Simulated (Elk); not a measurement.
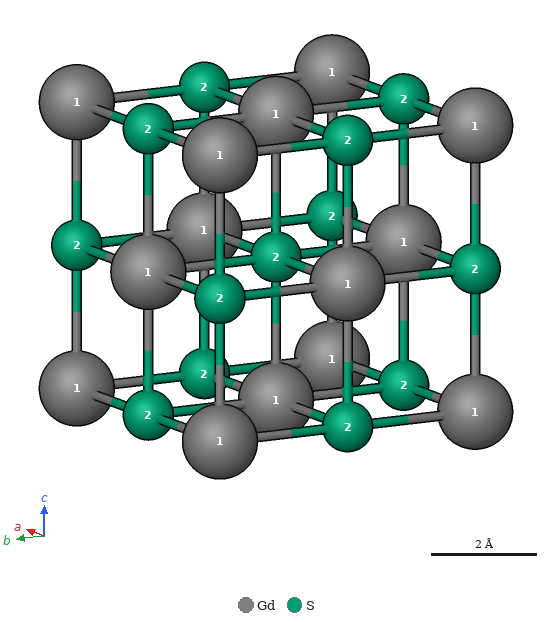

Fig. 1: The input geometry (ball-and-stick view of the cell 4 times as large as that of the calculation, set on its symmetry axes, seen at an oblique angle; atoms are numbered from 1 in the order of the input). Near neighbours in the crystal (not all of them lie inside the picture): Gd has 6 S at 2.80 Å; S has 6 Gd at 2.80 Å.

Optical-spectrum calculation, with input and output: GdS (part 1 of 2)

GdS (Fm-3m, 2 atoms in the cell), computed with DFT, PBE, all-electron APW+lo, Dirac cores, scalar-relativistic bands with second-variational spin-orbit coupling (Elk 11.2.3 (patched build)).

The structure derives from a Materials Project entry. It belongs to a series of runs on one base structure; here: spin-orbit coupling with moments along z; Kerr spectrum broadened by 0.3 eV, Elk.

Input (elk.in)
```
tasks
  0
  15

xctype
  20

rgkmax
  7.5

gmaxvr
  14.0

lmaxapw
  9

lmaxo
  7

lmaxi
  2

nrmtscf
  1.5

nempty
  14

epspot
  1e-06

epsengy
  1e-05

maxscl
  160

lradstp
  4

swidth
  0.0018375

reducebf
  0.5

spinpol
  .true.

cmagz
  .true.

spinorb
  .true.

sppath
  './'

avec
  0.00000000000 5.28291532345 5.28291532345
  5.28291532345 0.00000000000 5.28291532345
  5.28291532345 5.28291532345 0.00000000000

atoms
  2
  'Gd.in'
  1
  0.000000000000 0.000000000000 0.000000000000   0.00000 0.00000 -0.50000
  'S.in'
  1
  0.500000000000 0.500000000000 0.500000000000   0.00000 0.00000 0.00000

ngridk
  10 10 10

wplot
  90 100 1
  0 0.33
```

Species file Gd.in
```
 'Gd'                                       : spsymb
 'gadolinium'                               : spname
  -64.0000                                  : spzn
   286649.2145                              : spmass
  0.250000E-06    2.7200    53.5701    700    : rminsp, rmt, rmaxsp, nrmt
  21                                        : nstsp
   1   0   1   2.00000  T                   : nsp, lsp, ksp, occsp, spcore
   2   0   1   2.00000  T
   2   1   1   2.00000  T
   2   1   2   4.00000  T
   3   0   1   2.00000  T
   3   1   1   2.00000  T
   3   1   2   4.00000  T
   3   2   2   4.00000  T
   3   2   3   6.00000  T
   4   0   1   2.00000  T
   4   1   1   2.00000  T
   4   1   2   4.00000  T
   4   2   2   4.00000  T
   4   2   3   6.00000  T
   4   3   3   3.00000  F
   4   3   4   4.00000  F
   5   0   1   2.00000  F
   5   1   1   2.00000  F
   5   1   2   4.00000  F
   5   2   2   1.00000  F
   6   0   1   2.00000  F
   1                                        : apword
    0.1500   0  F                           : apwe0, apwdm, apwve
   0                                        : nlx
   7                                        : nlorb
   0   2                                    : lorbl, lorbord
    0.1500   0  F                           : lorbe0, lorbdm, lorbve
    0.1500   1  F
   1   2                                    : lorbl, lorbord
    0.1500   0  F                           : lorbe0, lorbdm, lorbve
    0.1500   1  F
   2   2                                    : lorbl, lorbord
    0.1500   0  F                           : lorbe0, lorbdm, lorbve
    0.1500   1  F
   3   2                                    : lorbl, lorbord
    0.1500   0  F                           : lorbe0, lorbdm, lorbve
    0.1500   1  F
   3   2                                    : lorbl, lorbord
    0.1500   0  F                           : lorbe0, lorbdm, lorbve
   -0.3108   0  T
   0   2                                    : lorbl, lorbord
    0.1500   0  F                           : lorbe0, lorbdm, lorbve
   -1.8262   0  T
   1   2                                    : lorbl, lorbord
    0.1500   0  F                           : lorbe0, lorbdm, lorbve
   -0.9546   0  T
```

Species file S.in
```
 'S'                                        : spsymb
 'sulphur'                                  : spname
  -16.0000                                  : spzn
   58450.91931                              : spmass
  0.500000E-06    2.1400    35.5775    400    : rminsp, rmt, rmaxsp, nrmt
   7                                        : nstsp
   1   0   1   2.00000  T                   : nsp, lsp, ksp, occsp, spcore
   2   0   1   2.00000  T
   2   1   1   2.00000  T
   2   1   2   4.00000  T
   3   0   1   2.00000  F
   3   1   1   2.00000  F
   3   1   2   2.00000  F
   1                                        : apword
    0.1500   0  F                           : apwe0, apwdm, apwve
   0                                        : nlx
  4    : nlorb
   0   2                                    : lorbl, lorbord
    0.1500   0  F                           : lorbe0, lorbdm, lorbve
    0.1500   1  F
   1   2                                    : lorbl, lorbord
    0.1500   0  F                           : lorbe0, lorbdm, lorbve
    0.1500   1  F
   0   2                                    : lorbl, lorbord
    0.1500   0  F                           : lorbe0, lorbdm, lorbve
   -0.6346   0  T
   2   2
    0.3000   0  F
    0.3000   1  F
```

Launch command:
```bash
OMP_NUM_THREADS=2 elk
```

Standard output
```
┌─────────────────────────────────┐
│ Elk code version 11.2.3 started │
└─────────────────────────────────┘

Info(readinput): the functional depends on the density's gradient
 twice the muffin-tin radial points are taken where nrmtscf is not given

┌──────────────────┐
│ Current task : 0 │
└──────────────────┘

Warning(chksvso): spin-orbit splittings by the second variation are low, by 9 per cent in xenon's
 p shell and 22 in radon's: local-orbitals by j (lorbdm 7 and 8, zora) mend levels alone

Warning(gndstate): core states of species 2 leak from the muffin-tin :   0.1044083614E-03

┌───────────────────┐
│ Current task : 15 │
└───────────────────┘

Warning(chksvso): spin-orbit splittings by the second variation are low, by 9 per cent in xenon's
 p shell and 22 in radon's: local-orbitals by j (lorbdm 7 and 8, zora) mend levels alone

Info(writelsj):
 muffin-tin L, S and J expectation values written to LSJ.OUT

┌──────────────────┐
│ Elk code stopped │
└──────────────────┘
--- run 2 ---

┌─────────────────────────────────┐
│ Elk code version 11.2.3 started │
└─────────────────────────────────┘

Info(readinput): the functional depends on the density's gradient
 twice the muffin-tin radial points are taken where nrmtscf is not given

┌──────────────────┐
│ Current task : 1 │
└──────────────────┘

Warning(chksvso): spin-orbit splittings by the second variation are low, by 9 per cent in xenon's
 p shell and 22 in radon's: local-orbitals by j (lorbdm 7 and 8, zora) mend levels alone

Warning(gndstate): core states of species 2 leak from the muffin-tin :   0.1044071254E-03

┌───────────────────┐
│ Current task : 15 │
└───────────────────┘

Warning(chksvso): spin-orbit splittings by the second variation are low, by 9 per cent in xenon's
 p shell and 22 in radon's: local-orbitals by j (lorbdm 7 and 8, zora) mend levels alone

Info(writelsj):
 muffin-tin L, S and J expectation values written to LSJ.OUT

┌────────────────────┐
│ Current task : 120 │
└────────────────────┘

Warning(chksvso): spin-orbit splittings by the second variation are low, by 9 per cent in xenon's
 p shell and 22 in radon's: local-orbitals by j (lorbdm 7 and 8, zora) mend levels alone

Info(writepmat):
 momentum matrix elements written to file PMAT.OUT

┌──────────────────┐
│ Elk code stopped │
└──────────────────┘
--- run 3 ---

┌─────────────────────────────────┐
│ Elk code version 11.2.3 started │
└─────────────────────────────────┘

Info(readinput): the functional depends on the density's gradient
 twice the muffin-tin radial points are taken where nrmtscf is not given

┌────────────────────┐
│ Current task : 122 │
└────────────────────┘

Warning(chksvso): spin-orbit splittings by the second variation are low, by 9 per cent in xenon's
 p shell and 22 in radon's: local-orbitals by j (lorbdm 7 and 8, zora) mend levels alone

Info(dielectric):
 dielectric tensor written to EPSILON_ij.OUT
 optical conductivity written to SIGMA_ij.OUT
 plasma frequency written to PLASMA_ij.OUT
 for components
  i = 1, j = 1
  i = 1, j = 2

Info(moke):
 complex Kerr angle in degrees written to KERR.OUT

┌──────────────────┐
│ Elk code stopped │
└──────────────────┘
```

INFO.OUT (set-up, first and last loops)
```
┌─────────────────────────┐
│ Elk code version 11.2.3 │
└─────────────────────────┘

All units are atomic (Hartree, Bohr, etc.)

┌──────────────────────────────────────────┐
│ Ground-state run resuming from STATE.OUT │
└──────────────────────────────────────────┘

Lattice vectors :
   0.000000000       5.282915323       5.282915323
   5.282915323       0.000000000       5.282915323
   5.282915323       5.282915323       0.000000000

Reciprocal lattice vectors :
 -0.5946702647      0.5946702647      0.5946702647
  0.5946702647     -0.5946702647      0.5946702647
  0.5946702647      0.5946702647     -0.5946702647

Unit cell volume      :    294.8838206
Brillouin zone volume :   0.8411794615

Muffin-tin inner radius fraction :   0.1000000000E-01

Nuclei treated as point charges

Species : 1 (Gd)
 parameters loaded from : Gd.in
 name : gadolinium
 nuclear charge    :   -64.00000000
 electronic charge :    64.00000000
 atomic mass :    286649.2145
 muffin-tin radius :    2.720000000
 number of radial points in muffin-tin :   1049
 inner part over the whole radius :   0.9780227669E-02
 number on inner part of muffin-tin    :    757
 approximate nuclear radius :   0.9600684756E-04
 number of mesh points to nuclear radius :    402
 atomic positions (lattice), magnetic fields (Cartesian) :
  1 :   0.00000000  0.00000000  0.00000000    0.00000000  0.00000000  0.00000000

Species : 2 (S)
 parameters loaded from : S.in
 name : sulphur
 nuclear charge    :   -16.00000000
 electronic charge :    16.00000000
 atomic mass :    58450.91931
 muffin-tin radius :    2.140000000
 number of radial points in muffin-tin :    597
 inner part over the whole radius :   0.9766100738E-02
 number on inner part of muffin-tin    :    421
 approximate nuclear radius :   0.6195814986E-04
 number of mesh points to nuclear radius :    200
 atomic positions (lattice), magnetic fields (Cartesian) :
  1 :   0.50000000  0.50000000  0.50000000    0.00000000  0.00000000  0.00000000

Total number of atoms per unit cell :    2
Total muffin-tin volume :    125.3453246
 ratio of muffin-tin to unit cell volume :   0.4250668087

Spin treatment :
 spin-polarised
 spin-orbit coupling
 global magnetic field (Cartesian) :    0.000000000       0.000000000       0.000000000
 collinear magnetisation in z-direction

Number of Bravais lattice symmetries :   48
Number of crystal symmetries         :    8
Crystal has inversion symmetry
Real symmetric eigensolver will be used

k-point grid :     16    16    16
k-point offset :    0.000000000       0.000000000       0.000000000
k-point set is reduced with full crystal symmetry group
Total number of k-points :      554

Muffin-tin radius times maximum |G+k| :    7.500000000
 using average radius
Maximum |G+k| for APW functions       :    3.086419753
Maximum (1/2)|G+k|²                   :    4.762993446
Maximum |G| for potential and density :    14.00000000
Constant for pseudocharge density :   10
 order of it for each species :   17  17
 order of it for pair densities of each species (exact exchange by exxq0 0: 18) :   14   8
Radial integration step length :    4

G-vector grid sizes :     35    35    35
Number of G-vectors :    13635

Maximum angular momentum used for
 APW functions            :    9
 outer part of muffin-tin :    7
 inner part of muffin-tin :    2

Total nuclear charge    :   -80.00000000
Total core charge       :    56.00000000
Total valence charge    :    24.00000000
Total excess charge     :    0.000000000
Total electronic charge :    80.00000000

Effective Wigner radius, rₛ :   0.9582763783

Number of empty states         :     28
Total number of valence states :     82
Total number of core states    :     56

Third-order local-orbitals added for an l without core states : T
Total number of local-orbitals :     49

Exchange-correlation functional :     20     0     0
 Perdew-Burke-Ernzerhof, Phys. Rev. Lett. 77, 3865 (1996)
 gradient requirement :    1
 generalised gradient approximation (GGA)

Smearing type :    3
 Fermi-Dirac
Smearing width :   0.1837500000E-02
Effective electronic temperature (K) :    580.2366081

Mixing type :    3
 Broyden mixing, J. Phys. A: Math. Gen. 17, L317 (1984)

Potential read in from STATE.OUT

┌──────────────────────────────┐
│ Self-consistent loop started │
└──────────────────────────────┘

┌─────────────────┐
│ Loop number : 1 │
└─────────────────┘

Energies :
 Fermi                       :     0.33530114400775
 sum of occupied eigenvalues :     -7162.8741045114
 electron kinetic            :      12702.206194233
 core electron kinetic       :      12476.518035690
 Coulomb                     :     -24105.969819563
 Coulomb potential           :     -19504.657905873
 nuclear-nuclear             :     -1049.8508557477
 electron-nuclear            :     -26626.263383913
 Hartree                     :      3570.1444200977
 Madelung                    :     -14353.640866627
 xc potential                :     -359.80680908281
 xc effective B-field        :    -0.61604530553600
 external B-field            :      0.0000000000000
 exchange                    :     -271.85847414713
 correlation                 :     -4.2948139363933
 electron entropic           :    -0.71618400434411E-03
 total energy                :     -11679.917629598
 (external B-field energy excluded from total)

Charges :
 core                        :    56.00000000
 valence                     :    24.00000000
 interstitial                :    3.569495199
 muffin-tins (core leakage)
  species : 1 (Gd)
   atom 1                    :    61.98610080     (  0.1683750202E-04)
  species : 2 (S)
   atom 1                    :    14.44440400     (  0.1044083644E-03)
 total in muffin-tins        :    76.43050480
 total calculated charge     :    79.99921270
 total charge                :    80.00000000
 error                       :   0.7873028793E-03
```

The Elk run behind this (2 atoms in its input) took 7.6 min on 2 threads of Arm Neoverse V2. The host was shared, so the time is rough.
